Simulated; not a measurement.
# Ga15GeO24 (cell with a defect): what the fields show

Input file:

```
crystal:
  lattice:
    - [-4.8290928726, -1.5416333221, -5.7151521963]
    - [-6.2270641854, 4.6248999662, -0.0062291904]
    - [1.3979713128, 6.1665332883, -5.7089230059]
  atoms:
    - { symbol: Ge, position: [0.6509655909, 0.6660406955, 0.6632108761], spin: 0.143 }
    - { symbol: Ga, position: [0.9009655909, 0.4160406955, 0.4132108761] }
    - { symbol: Ga, position: [0.1509655909, 0.1660406955, 0.1632108761] }
    - { symbol: Ga, position: [0.4009655909, 0.9160406955, 0.9132108761] }
    - { symbol: Ga, position: [0.5990344091, 0.0839593045, 0.0867891239] }
    - { symbol: Ga, position: [0.8490344091, 0.8339593045, 0.8367891239] }
    - { symbol: Ga, position: [0.0990344091, 0.5839593045, 0.5867891239] }
    - { symbol: Ga, position: [0.3490344091, 0.3339593045, 0.3367891239] }
    - { symbol: Ga, position: [0.4648084121, 0.7150436831, 0.3299193407] }
    - { symbol: Ga, position: [0.7148084121, 0.4650436831, 0.0799193407] }
    - { symbol: Ga, position: [0.9648084121, 0.2150436831, 0.8299193407] }
    - { symbol: Ga, position: [0.2148084121, 0.9650436831, 0.5799193407] }
    - { symbol: Ga, position: [0.7851915879, 0.0349563169, 0.4200806593] }
    - { symbol: Ga, position: [0.0351915879, 0.7849563169, 0.1700806593] }
    - { symbol: Ga, position: [0.2851915879, 0.5349563169, 0.9200806593] }
    - { symbol: Ga, position: [0.5351915879, 0.2849563169, 0.6700806593] }
    - { symbol: O, position: [0.5003632192, 0.4916869231, 0.7563256124], spin: 0.143 }
    - { symbol: O, position: [0.7503632192, 0.2416869231, 0.5063256124] }
    - { symbol: O, position: [0.0003632192, 0.9916869231, 0.2563256124] }
    - { symbol: O, position: [0.2503632192, 0.7416869231, 0.0063256124] }
    - { symbol: O, position: [0.7496367808, 0.2583130769, 0.9936743876] }
    - { symbol: O, position: [0.9996367808, 0.0083130769, 0.7436743876] }
    - { symbol: O, position: [0.2496367808, 0.7583130769, 0.4936743876] }
    - { symbol: O, position: [0.4996367808, 0.5083130769, 0.2436743876] }
    - { symbol: O, position: [0.4124402616, 0.934951782, 0.1518962289] }
    - { symbol: O, position: [0.6624402616, 0.684951782, 0.9018962289], spin: 0.143 }
    - { symbol: O, position: [0.9124402616, 0.434951782, 0.6518962289], spin: 0.143 }
    - { symbol: O, position: [0.1624402616, 0.184951782, 0.4018962289] }
    - { symbol: O, position: [0.8375597384, 0.815048218, 0.5981037711], spin: 0.143 }
    - { symbol: O, position: [0.0875597384, 0.565048218, 0.3481037711] }
    - { symbol: O, position: [0.3375597384, 0.315048218, 0.0981037711] }
    - { symbol: O, position: [0.5875597384, 0.065048218, 0.8481037711] }
    - { symbol: O, position: [0.0727681851, 0.6002148118, 0.8180309374] }
    - { symbol: O, position: [0.3227681851, 0.3502148118, 0.5680309374] }
    - { symbol: O, position: [0.5727681851, 0.1002148118, 0.3180309374] }
    - { symbol: O, position: [0.8227681851, 0.8502148118, 0.0680309374] }
    - { symbol: O, position: [0.1772318149, 0.1497851882, 0.9319690626] }
    - { symbol: O, position: [0.4272318149, 0.8997851882, 0.6819690626], spin: 0.143 }
    - { symbol: O, position: [0.6772318149, 0.6497851882, 0.4319690626], spin: 0.143 }
    - { symbol: O, position: [0.9272318149, 0.3997851882, 0.1819690626] }
  host:
    lattice:
      - [6.2270641854, -1.5416333221, 0.0062291904]
      - [6.2270641854, 1.5416333221, 0.0062291904]
      - [-1.3979713128, 0.0, 5.7089230059]
    atoms:
      - { symbol: Ga, position: [0.3414968568, 0.3414968568, 0.685823533] }
      - { symbol: Ga, position: [0.6585031432, 0.6585031432, 0.314176467] }
      - { symbol: Ga, position: [0.9100739524, 0.9100739524, 0.2052722472] }
      - { symbol: Ga, position: [0.0899260476, 0.0899260476, 0.7947277528] }
      - { symbol: O, position: [0.5039749288, 0.5039749288, 0.7433111683] }
      - { symbol: O, position: [0.4960250712, 0.4960250712, 0.2566888317] }
      - { symbol: O, position: [0.8263039782, 0.8263039782, 0.4356635095] }
      - { symbol: O, position: [0.1736960218, 0.1736960218, 0.5643364905] }
      - { symbol: O, position: [0.1635085016, 0.1635085016, 0.1092008774] }
      - { symbol: O, position: [0.8364914984, 0.8364914984, 0.8907991226] }
basis:
  ecutwfc: 420
  xc_grid: 2
kpoints:
  mp_grid: { grid: [2, 2, 2], shift: [0.5, 0.5, 0.5] }
hamiltonian:
  xc: pbe
scf:
  occupations: { method: gaussian, width: 0.02 }
  lower_state_search: "off"
output:
  forces: true
  stress: false
  eigenvalues: true
  populations: true
  charged_corrections:
    defect_position: [0.65096559, 0.6660407, 0.66321088]
    epsilon:
      - [11.4967, 0.0, -0.5625]
      - [0.0, 11.6406, 0.0]
      - [-0.5625, 0.0, 13.7955]
  write_density: true
  write_potential: true
  elf: true
  volumetric_format: npy
magnetization:
  spin_polarized: true
relax:
  adjacent_minimum: "off"
  f_tol: 0.03
  max_steps: 40
```

Launched as:

```sh
dft run input.yaml --threads 8 --pin off --max-ram 16384MiB --backend cpu --events-out ev --progress --plain --runs-dir out
```

The fields are those of the relaxed geometry.

The program warned that a starting moment wasn't kept; spin-polarised, but the moments vanished.

Method: DFT PBE, scalar-relativistic, plane waves, PAW.

In a PAW calculation such maps are meaningful between the atoms, not at the nuclei.

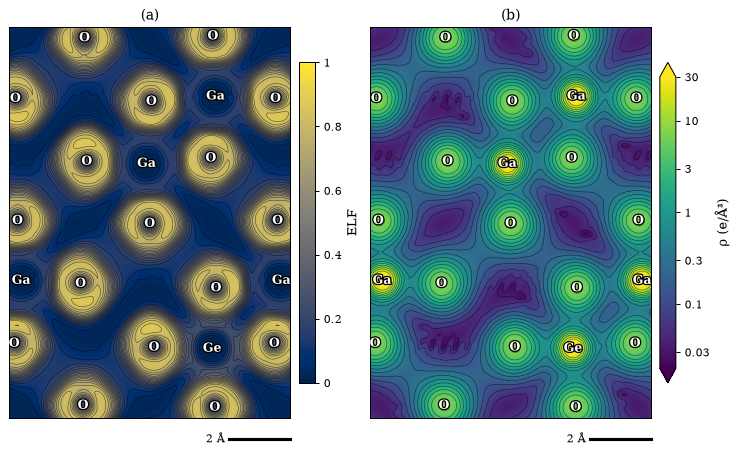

Figure 1. (a) ELF; (b) valence electron density on the (11̄0) plane of the calculation cell.

> What does the map show?

Atoms in the plane: Ge, Ga and O. Ge–O (1.91 Å): ρ is about 0.8 e/Å³ halfway; the ELF peaks at about 0.80 in the valence shell of O, 0.6 Å from its nucleus, and is about 0.45 at the midpoint. Ga–O (1.97 Å): the density is about 0.61 e/Å³ at the midpoint; the ELF peaks at about 0.85 in the valence shell of O, 0.6 Å from its nucleus, and is about 0.30 at the midpoint. Ge–O (1.99 Å): ρ is about 0.66 e/Å³ halfway; the ELF peaks at about 0.85 in the valence shell of O, 0.6 Å from its nucleus, and is about 0.45 at the midpoint. Ge–O (2.04 Å): ρ at the midpoint is about 0.59 e/Å³; the ELF peaks at about 0.85 in the valence shell of O, 0.6 Å from its nucleus, and is about 0.40 at the midpoint. Between the atoms the lowest density in this plane is 0.02 e/Å³. The ELF also peaks beside O, away from the bonds: lone-pair regions.

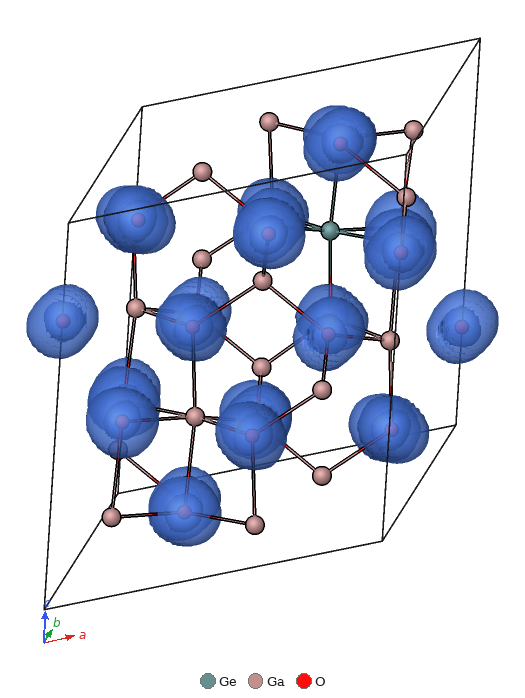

Figure 2. Isosurface of the ELF at 0.75 (blue), seen slightly off an axis. Core shells and regions of very low density are left out. Sticks mark near contacts.

> Describe the localisation domains.

At this value the surface marks out 24 regions wrapped around O (the valence shell of each), counted in one cell of 40 atoms. Regions shared between cells count once. Along the contacts the grid gives the following. Ga–O (1.85 Å): the ELF peaks at about 0.80 in the valence shell of O, 0.6 Å from its nucleus, and is about 0.40 at the midpoint.

> Does the calculation give a band gap?

It has no gap at the Fermi level at this level of theory.

The PBE relaxation behind this (40 atoms in its input) took 87 s of wall time on 8 threads of Intel Xeon Platinum 8259CL (Skylake/Cascade Lake), with a peak memory of 3.7 GiB. The machine was shared with other jobs. The program was a development build.
